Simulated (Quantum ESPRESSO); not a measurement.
**Relaxation of cell and atoms, with input and output: SnS (part 1 of 3)**

- system: SnS (Cmcm, 4 atoms in the cell)
- method: Kohn-Sham DFT of a periodic cell, PBEsol, PseudoDojo 0.4.1 SR PBEsol standard (Quantum ESPRESSO 7.5)

The structure derives from an entry of the Crystallography Open Database. The run did not end well.

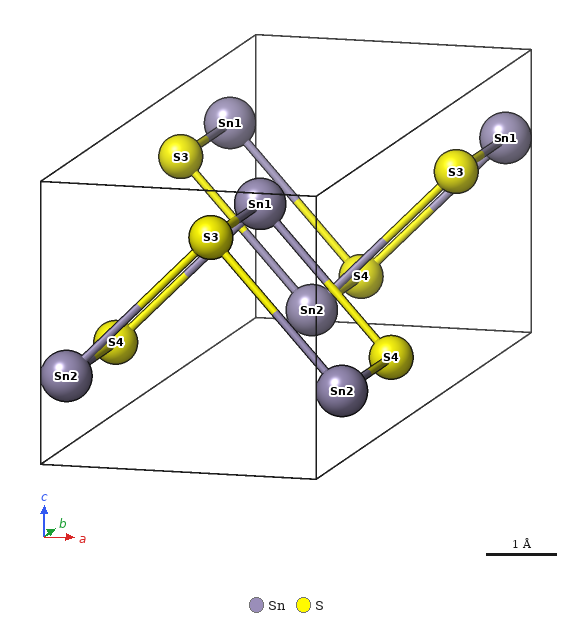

*The structure as given in the input (ball-and-stick view of the cell 2 times as large as that of the calculation, set on its symmetry axes, seen slightly off an axis; atoms are numbered from 1 in the order of the input).*

Near neighbours in the crystal (not all of them lie inside the picture): Sn has 5 S at 2.63 to 2.96 Å; S has 5 Sn at 2.63 to 2.96 Å.

### What the run reported

```csv
quantity,value
outcome,stopped at the time limit
space group (tolerance 0.01 Å),Cmcm (63)
hardware,"1 thread of Intel Xeon (Sapphire Rapids), 16 GiB of memory available, shared host"
wall time,40 min
peak memory,0.25 GiB
```

The run was cut off by its time limit, so the output is incomplete.

### Input file
```
&CONTROL
  calculation = 'vc-relax'
  prefix = 'pwscf'
  outdir = './tmp'
  pseudo_dir = './pseudo'
  tprnfor = .true.
  tstress = .true.
  disk_io = 'low'
  nstep = 40
  forc_conv_thr = 0.0004
  etot_conv_thr = 1d-05
/
&SYSTEM
  ibrav = 0
  nat = 4
  ntyp = 2
  ecutwfc = 72
  nbnd = 28
  occupations = 'smearing'
  smearing = 'fd'
  degauss = 0.00367493
/
&ELECTRONS
  conv_thr = 8d-10
  electron_maxstep = 120
  mixing_beta = 0.5
/
&IONS
  ion_dynamics = 'bfgs'
/
&CELL
  cell_dynamics = 'bfgs'
  press = 0
  press_conv_thr = 0.3
/
ATOMIC_SPECIES
Sn   118.7100 Sn.upf
S     32.0600 S.upf
CELL_PARAMETERS angstrom
   2.0740000000   -5.7400000000    0.0000000000
   2.0740000000    5.7400000000    0.0000000000
   0.0000000000    0.0000000000    4.1770000000
ATOMIC_POSITIONS angstrom
Sn     2.0740000000    4.3624000000    3.1327500000
Sn     2.0740000000   -4.3624000000    1.0442500000
S      2.0740000000    1.7334800000    3.1327500000
S      2.0740000000   -1.7334800000    1.0442500000
K_POINTS automatic
6 6 6 0 0 0
```

Launched with:
```bash
OMP_NUM_THREADS=1 pw.x -in pw.in > pw.out
```

### Output
```
This program is part of the open-source Quantum ESPRESSO suite
     for quantum simulation of materials; please cite
         "P. Giannozzi et al., J. Phys.:Condens. Matter 21 395502 (2009);
         "P. Giannozzi et al., J. Phys.:Condens. Matter 29 465901 (2017);
         "P. Giannozzi et al., J. Chem. Phys. 152 154105 (2020);
          URL
     in publications or presentations arising from this work. More details at

     Message from routine setup:
     using ibrav=0 with symmetry is DISCOURAGED, use correct ibrav instead

     G-vector sticks info
     --------------------
     sticks:   dense  smooth     PW     G-vecs:    dense   smooth      PW
     Sum        1955    1955    595                55369    55369    9373

     Using Slab Decomposition

     bravais-lattice index     =            0
     lattice parameter (alat)  =      11.5334  a.u.
     unit-cell volume          =     671.1378 (a.u.)^3
     number of atoms/cell      =            4
     number of atomic types    =            2
     number of electrons       =        40.00
     number of Kohn-Sham states=           28
     kinetic-energy cutoff     =      72.0000  Ry
     charge density cutoff     =     288.0000  Ry
     scf convergence threshold =      8.0E-10
     mixing beta               =       0.5000
     number of iterations used =            8  plain     mixing
     energy convergence thresh.=      1.0E-05
     force convergence thresh. =      4.0E-04
     press convergence thresh. =      3.0E-01
     Exchange-correlation= PBESOL
                           (   1   4  10   8   0   0   0)
     nstep                     =           40

     celldm(1)=  11.533380  celldm(2)=   0.000000  celldm(3)=   0.000000
     celldm(4)=   0.000000  celldm(5)=   0.000000  celldm(6)=   0.000000

     crystal axes: (cart. coord. in units of alat)
               a(1) = (   0.339822  -0.940490   0.000000 )
               a(2) = (   0.339822   0.940490   0.000000 )
               a(3) = (   0.000000   0.000000   0.684395 )

     reciprocal axes: (cart. coord. in units 2 pi/alat)
               b(1) = (  1.471360 -0.531638  0.000000 )
               b(2) = (  1.471360  0.531638 -0.000000 )
               b(3) = ( -0.000000  0.000000  1.461145 )

     PseudoPot. # 1 for Sn read from file:
     Sn.upf
     Pseudo is Norm-conserving + core correction, Zval = 14.0
     Generated using ONCVPSP code by D. R. Hamann
     Using radial grid of 1628 points,  6 beta functions with:
                l(1) =   0
                l(2) =   0
                l(3) =   1
                l(4) =   1
                l(5) =   2
                l(6) =   2

     PseudoPot. # 2 for S  read from file:
     S.upf
     Pseudo is Norm-conserving + core correction, Zval =  6.0
     Generated using ONCVPSP code by D. R. Hamann
     Using radial grid of 1146 points,  6 beta functions with:
                l(1) =   0
                l(2) =   0
                l(3) =   1
                l(4) =   1
                l(5) =   2
                l(6) =   2

     atomic species   valence    mass     pseudopotential
     Sn               14.00   118.71000     Sn( 1.00)
     S                 6.00    32.06000     S ( 1.00)

      8 Sym. Ops., with inversion, found ( 4 have fractional translation)

   Cartesian axes

     site n.     atom                  positions (alat units)
         1        Sn     tau(   1) = (   0.3398216   0.7147723   0.5132961  )
         2        Sn     tau(   2) = (   0.3398216  -0.7147723   0.1710987  )
         3        S      tau(   3) = (   0.3398216   0.2840280   0.5132961  )
         4        S      tau(   4) = (   0.3398216  -0.2840280   0.1710987  )

     number of k points=    52  Fermi-Dirac smearing, width (Ry)=  0.0037
                       cart. coord. in units 2pi/alat
        k(    1) = (   0.0000000   0.0000000   0.0000000), wk =   0.0092593
        k(    2) = (   0.0000000   0.0000000   0.2435241), wk =   0.0185185
        k(    3) = (   0.0000000   0.0000000   0.4870483), wk =   0.0185185
        k(    4) = (   0.0000000   0.0000000  -0.7305724), wk =   0.0092593
        k(    5) = (   0.2452267   0.0886063   0.0000000), wk =   0.0370370
        k(    6) = (   0.2452267   0.0886063   0.2435241), wk =   0.0740741
        k(    7) = (   0.2452267   0.0886063   0.4870483), wk =   0.0740741
        k(    8) = (   0.2452267   0.0886063  -0.7305724), wk =   0.0370370
        k(    9) = (   0.4904534   0.1772126   0.0000000), wk =   0.0370370
        k(   10) = (   0.4904534   0.1772126   0.2435241), wk =   0.0740741
        k(   11) = (   0.4904534   0.1772126   0.4870483), wk =   0.0740741
        k(   12) = (   0.4904534   0.1772126  -0.7305724), wk =   0.0370370
        k(   13) = (  -0.7356801  -0.2658189   0.0000000), wk =   0.0185185
        k(   14) = (  -0.7356801  -0.2658189   0.2435241), wk =   0.0370370
        k(   15) = (  -0.7356801  -0.2658189   0.4870483), wk =   0.0370370
        k(   16) = (  -0.7356801  -0.2658189  -0.7305724), wk =   0.0185185
        k(   17) = (   0.4904534   0.0000000   0.0000000), wk =   0.0185185
        k(   18) = (   0.4904534   0.0000000   0.2435241), wk =   0.0370370
        k(   19) = (   0.4904534   0.0000000   0.4870483), wk =   0.0370370
        k(   20) = (   0.4904534   0.0000000  -0.7305724), wk =   0.0185185
        k(   21) = (   0.7356801   0.0886063   0.0000000), wk =   0.0370370
        k(   22) = (   0.7356801   0.0886063   0.2435241), wk =   0.0740741
        k(   23) = (   0.7356801   0.0886063   0.4870483), wk =   0.0740741
        k(   24) = (   0.7356801   0.0886063  -0.7305724), wk =   0.0370370
        k(   25) = (  -0.4904534  -0.3544252   0.0000000), wk =   0.0370370
        k(   26) = (  -0.4904534  -0.3544252   0.2435241), wk =   0.0740741
        k(   27) = (  -0.4904534  -0.3544252   0.4870483), wk =   0.0740741
        k(   28) = (  -0.4904534  -0.3544252  -0.7305724), wk =   0.0370370
        k(   29) = (  -0.2452267  -0.2658189   0.0000000), wk =   0.0370370
        k(   30) = (  -0.2452267  -0.2658189   0.2435241), wk =   0.0740741
        k(   31) = (  -0.2452267  -0.2658189   0.4870483), wk =   0.0740741
        k(   32) = (  -0.2452267  -0.2658189  -0.7305724), wk =   0.0370370
        k(   33) = (   0.0000000  -0.1772126   0.0000000), wk =   0.0185185
        k(   34) = (   0.0000000  -0.1772126   0.2435241), wk =   0.0370370
        k(   35) = (   0.0000000  -0.1772126   0.4870483), wk =   0.0370370
        k(   36) = (   0.0000000  -0.1772126  -0.7305724), wk =   0.0185185
        k(   37) = (   0.9809068   0.0000000   0.0000000), wk =   0.0185185
        k(   38) = (   0.9809068   0.0000000   0.2435241), wk =   0.0370370
        k(   39) = (   0.9809068   0.0000000   0.4870483), wk =   0.0370370
        k(   40) = (   0.9809068   0.0000000  -0.7305724), wk =   0.0185185
        k(   41) = (  -0.2452267  -0.4430315   0.0000000), wk =   0.0370370
        k(   42) = (  -0.2452267  -0.4430315   0.2435241), wk =   0.0740741
        k(   43) = (  -0.2452267  -0.4430315   0.4870483), wk =   0.0740741
        k(   44) = (  -0.2452267  -0.4430315  -0.7305724), wk =   0.0370370
        k(   45) = (  -0.0000000  -0.3544252   0.0000000), wk =   0.0185185
        k(   46) = (  -0.0000000  -0.3544252   0.2435241), wk =   0.0370370
        k(   47) = (  -0.0000000  -0.3544252   0.4870483), wk =   0.0370370
        k(   48) = (  -0.0000000  -0.3544252  -0.7305724), wk =   0.0185185
        k(   49) = (  -1.4713602   0.0000000   0.0000000), wk =   0.0092593
        k(   50) = (  -1.4713602   0.0000000   0.2435241), wk =   0.0185185
        k(   51) = (  -1.4713602   0.0000000   0.4870483), wk =   0.0185185
        k(   52) = (  -1.4713602   0.0000000  -0.7305724), wk =   0.0092593

     Dense  grid:    55369 G-vectors     FFT dimensions: (  64,  64,  48)

     Initial potential from superposition of free atoms

     starting charge      39.9971, renormalised to      40.0000
     Starting wfcs are   26 randomized atomic wfcs +    2 random wfcs

     Self-consistent Calculation

     iteration #  1     ecut=    72.00 Ry     beta= 0.50
     Davidson diagonalization with overlap
     ethr =  1.00E-02,  avg # of iterations =  4.1

     Threshold (ethr) on eigenvalues was too large:
     Diagonalizing with lowered threshold

     Davidson diagonalization with overlap
     ethr =  4.61E-04,  avg # of iterations =  2.0

     total energy              =    -358.66446662 Ry
     estimated scf accuracy    <       0.18021675 Ry

     iteration #  2     ecut=    72.00 Ry     beta= 0.50
     Davidson diagonalization with overlap
     ethr =  4.51E-04,  avg # of iterations =  2.1

     total energy              =    -358.71108828 Ry
     estimated scf accuracy    <       0.03959922 Ry

     iteration #  3     ecut=    72.00 Ry     beta= 0.50
     Davidson diagonalization with overlap
     ethr =  9.90E-05,  avg # of iterations =  2.5

     total energy              =    -358.71859788 Ry
     estimated scf accuracy    <       0.00264733 Ry

     iteration #  4     ecut=    72.00 Ry     beta= 0.50
     Davidson diagonalization with overlap
     ethr =  6.62E-06,  avg # of iterations =  6.2

     total energy              =    -358.71893423 Ry
     estimated scf accuracy    <       0.00058940 Ry

     iteration #  5     ecut=    72.00 Ry     beta= 0.50
     Davidson diagonalization with overlap
     ethr =  1.47E-06,  avg # of iterations =  1.9

     total energy              =    -358.71899212 Ry
     estimated scf accuracy    <       0.00000723 Ry

     iteration #  6     ecut=    72.00 Ry     beta= 0.50
     Davidson diagonalization with overlap
     ethr =  1.81E-08,  avg # of iterations =  3.6

     total energy              =    -358.71899478 Ry
     estimated scf accuracy    <       0.00000203 Ry

     iteration #  7     ecut=    72.00 Ry     beta= 0.50
     Davidson diagonalization with overlap
     ethr =  5.08E-09,  avg # of iterations =  2.0

     total energy              =    -358.71899514 Ry
     estimated scf accuracy    <       0.00000088 Ry

     iteration #  8     ecut=    72.00 Ry     beta= 0.50
     Davidson diagonalization with overlap
     ethr =  2.19E-09,  avg # of iterations =  2.0

     total energy              =    -358.71899530 Ry
     estimated scf accuracy    <          9.9E-09 Ry

     iteration #  9     ecut=    72.00 Ry     beta= 0.50
     Davidson diagonalization with overlap
     ethr =  2.47E-11,  avg # of iterations =  4.0

     total energy              =    -358.71899531 Ry
     estimated scf accuracy    <          1.3E-09 Ry

     iteration # 10     ecut=    72.00 Ry     beta= 0.50
     Davidson diagonalization with overlap
     ethr =  3.30E-12,  avg # of iterations =  2.0

     End of self-consistent calculation

          k = 0.0000 0.0000 0.0000 (  6931 PWs)   bands (ev):

   -13.3347 -13.3327 -13.3224 -13.3083 -13.3031 -13.3028 -13.2802 -13.2788
   -13.2715 -13.2360  -5.5167  -3.8042   1.9978   2.2711   3.4133   4.4233
     4.8614   5.7075   6.1965   7.3530  11.6267  11.7471  11.9009  12.2360
    12.9728  13.5736  13.5898  14.1525

          k = 0.0000 0.0000 0.2435 (  6923 PWs)   bands (ev):

   -13.3307 -13.3286 -13.3232 -13.3114 -13.3069 -13.2973 -13.2808 -13.2764
   -13.2704 -13.2411  -5.3679  -3.8286   1.5015   2.1667   3.2512   4.8292
     5.0494   5.8595   6.5009   7.1623  10.9809  11.0518  11.6336  12.2903
    12.5021  12.5929  13.6458  15.0103

          k = 0.0000 0.0000 0.4870 (  6951 PWs)   bands (ev):

   -13.3273 -13.3264 -13.3166 -13.3142 -13.3103 -13.2846 -13.2846 -13.2724
   -13.2691 -13.2537  -4.9583  -3.9964   0.9070   1.5421   3.5655   5.0348
     5.5533   6.1643   7.0371   7.1314   9.8005   9.9405   9.9984  10.8880
    12.8668  13.1082  14.7108  16.3404

          k = 0.0000 0.0000-0.7306 (  6950 PWs)   bands (ev):

   -13.3260 -13.3260 -13.3183 -13.3183 -13.2947 -13.2947 -13.2696 -13.2696
   -13.2691 -13.2691  -4.4214  -4.4214   0.9385   0.9385   4.3451   4.3451
     6.1029   6.1029   7.4942   7.4942   9.0666   9.0666   9.8455   9.8455
    13.0746  13.0746  17.2458  17.2458

          k = 0.2452 0.0886 0.0000 (  6931 PWs)   bands (ev):

   -13.3325 -13.3292 -13.3215 -13.3107 -13.3039 -13.2978 -13.2835 -13.2797
   -13.2701 -13.2373  -5.3529  -3.8340   1.3372   2.1689   3.3115   4.6514
     5.1806   6.2756   6.4611   7.3133  10.1972  11.3974  11.9201  12.2231
    12.4560  12.8906  14.0130  14.5790

          k = 0.2452 0.0886 0.2435 (  6922 PWs)   bands (ev):

   -13.3274 -13.3264 -13.3219 -13.3148 -13.3087 -13.2920 -13.2821 -13.2787
   -13.2698 -13.2417  -5.2101  -3.8464   1.2421   1.9960   3.4461   4.0642
     5.4698   5.9919   7.0433   7.2796   9.8910  10.3199  11.4622  12.1263
    12.7099  13.2715  14.1019  15.3379

          k = 0.2452 0.0886 0.4870 (  6933 PWs)   bands (ev):

   -13.3253 -13.3236 -13.3203 -13.3170 -13.3086 -13.2869 -13.2786 -13.2758
   -13.2696 -13.2522  -4.8228  -3.9718   0.9960   1.5160   3.8180   4.1357
     5.2949   5.9211   6.5737   7.1470   9.4183  10.0918  11.3338  11.6675
    12.4397  13.2095  15.2996  16.0046

          k = 0.2452 0.0886-0.7306 (  6946 PWs)   bands (ev):

   -13.3254 -13.3254 -13.3198 -13.3198 -13.2947 -13.2947 -13.2737 -13.2737
   -13.2641 -13.2641  -4.3334  -4.3334   1.0495   1.0495   4.3240   4.3240
     5.4457   5.4457   6.3966   6.3966  10.0503  10.0503  11.0466  11.0466
    12.8398  12.8398  16.3484  16.3484

          k = 0.4905 0.1772 0.0000 (  6930 PWs)   bands (ev):

   -13.3278 -13.3221 -13.3203 -13.3157 -13.3052 -13.2913 -13.2877 -13.2786
   -13.2689 -13.2400  -4.9143  -3.9780   0.4195   1.4476   4.0619   5.2753
     5.7264   6.3759   7.0207   7.4500   9.1722   9.9288  10.4910  11.1611
    11.7201  13.2141  14.8502  15.3691

          k = 0.4905 0.1772 0.2435 (  6923 PWs)   bands (ev):

   -13.3247 -13.3211 -13.3198 -13.3176 -13.3113 -13.2865 -13.2863 -13.2762
   -13.2707 -13.2428  -4.7934  -3.9557   0.5827   1.5415   3.9793   4.3135
     5.3792   6.3319   6.5990   7.3407   9.4014  10.0328  10.5878  11.7419
    12.5750  13.1646  14.8239  15.5673

          k = 0.4905 0.1772 0.4870 (  6910 PWs)   bands (ev):

   -13.3305 -13.3244 -13.3191 -13.3147 -13.3065 -13.2880 -13.2802 -13.2734
   -13.2692 -13.2497  -4.4836  -3.9641   0.9865   1.6163   3.2533   4.3957
     4.5844   5.2269   6.0003   6.5238  10.4225  10.7571  11.1908  12.0266
    12.8303  13.8119  14.8776  15.5651

          k = 0.4905 0.1772-0.7306 (  6928 PWs)   bands (ev):

   -13.3316 -13.3316 -13.3156 -13.3156 -13.2952 -13.2952 -13.2760 -13.2760
   -13.2591 -13.2591  -4.1445  -4.1445   1.3776   1.3776   3.5816   3.5816
     4.7198   4.7198   5.8660   5.8660  10.9093  10.9093  11.7814  11.7814
    13.5525  13.5525  15.1508  15.1508

          k =-0.7357-0.2658 0.0000 (  6936 PWs)   bands (ev):

   -13.3252 -13.3197 -13.3186 -13.3186 -13.3053 -13.2927 -13.2877 -13.2752
   -13.2688 -13.2415  -4.4520  -4.2788   0.0115   1.1304   5.1775   5.1815
     5.9461   6.1360   7.0865   7.6858   9.2821   9.3234   9.3534  10.6660
    11.1458  13.1281  15.5034  16.2420

          k =-0.7357-0.2658 0.2435 (  6918 PWs)   bands (ev):

   -13.3256 -13.3208 -13.3194 -13.3151 -13.3109 -13.2886 -13.2863 -13.2721
   -13.2717 -13.2433  -4.3672  -4.2127   0.2217   1.3154   4.5134   4.8953
     5.1995   5.9868   6.3682   6.8724   9.9457   9.9518  10.3697  11.0557
    12.4513  12.8825  15.0733  15.4221

          k =-0.7357-0.2658 0.4870 (  6906 PWs)   bands (ev):

   -13.3336 -13.3274 -13.3183 -13.3113 -13.3048 -13.2889 -13.2815 -13.2747
   -13.2655 -13.2486  -4.1765  -4.0813   0.8282   1.7807   3.3370   3.7147
     4.7772   4.8103   6.0957   6.2161  10.1514  11.0908  11.6567  11.7025
    13.6674  13.7192  14.7390  14.9494

          k =-0.7357-0.2658-0.7306 (  6916 PWs)   bands (ev):

   -13.3350 -13.3350 -13.3138 -13.3138 -13.2951 -13.2951 -13.2767 -13.2767
   -13.2567 -13.2567  -4.0425  -4.0425   1.6725   1.6725   3.0344   3.0344
     4.1912   4.1912   6.1835   6.1835  10.4315  10.4315  12.3155  12.3155
    14.3742  14.3742  14.7951  14.7951

          k = 0.4905 0.0000 0.0000 (  6941 PWs)   bands (ev):
```
